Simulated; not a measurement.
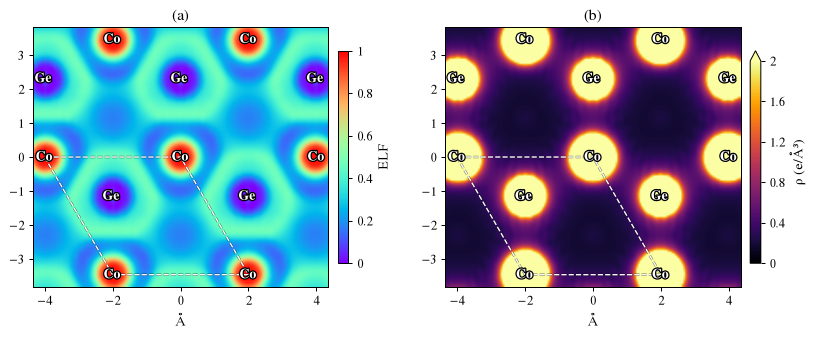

The picture shows: Co2Ge. (a) ELF; (b) valence charge density (pseudo) on the (001) plane of the conventional cell.

Space group P3m1; a cell that goes back to a database of computed crystals (as listed there, or changed since), not necessarily the ambient phase; not relaxed (largest force 0.9 eV/Å); computed pressure about −5 GPa in this cell; computed without spin polarisation.

The calculation used DFT PBE, scalar-relativistic, plane waves, PAW.

In a PAW calculation such maps are meaningful between the atoms, not at the nuclei.

```
CELL_PARAMETERS angstrom
1.99963 -3.46347 0.00000
1.99963 3.46347 0.00000
0.00000 0.00000 10.51597
ATOMIC_POSITIONS crystal
Co 0.33333 0.66667 0.05953
Co 0.33333 0.66667 0.53575
Co 0.00000 0.00000 0.17858
Co 0.00000 0.00000 0.65481
Co 0.00000 0.00000 0.89292
Co 0.00000 0.00000 0.41670
Co 0.66667 0.33333 0.29764
Co 0.66667 0.33333 0.77387
Ge 0.66667 0.33333 0.05953
Ge 0.66667 0.33333 0.53575
Ge 0.33333 0.66667 0.29764
Ge 0.33333 0.66667 0.77387
```

### Describe what can be read from this map.

The section cuts through Co and Ge sites.
Co–Ge (2.31 Å): ρ is about 0.51 e/Å³ halfway; the ELF is about 0.40 at the midpoint.
Between the atoms the lowest density in this plane is 0.18 e/Å³.
The features right at Co lie inside the PAW spheres, where the map follows smoothed inner orbitals and isn't to be read closely.

### Metal or insulator at this level of theory?

It is metallic or semimetallic at this level of theory: no gap opens.

Run time: the PBE single point behind this (12 atoms in its input) took 2.7 min on 2 threads of Arm Neoverse V1, with a peak memory of 1.3 GiB. The command was `dft run input.yaml --threads 2 --pin off --max-ram 5120MiB --backend cpu --events-out ev --progress --plain --runs-dir out`. The host was shared, so the time is rough. The program was a development build.
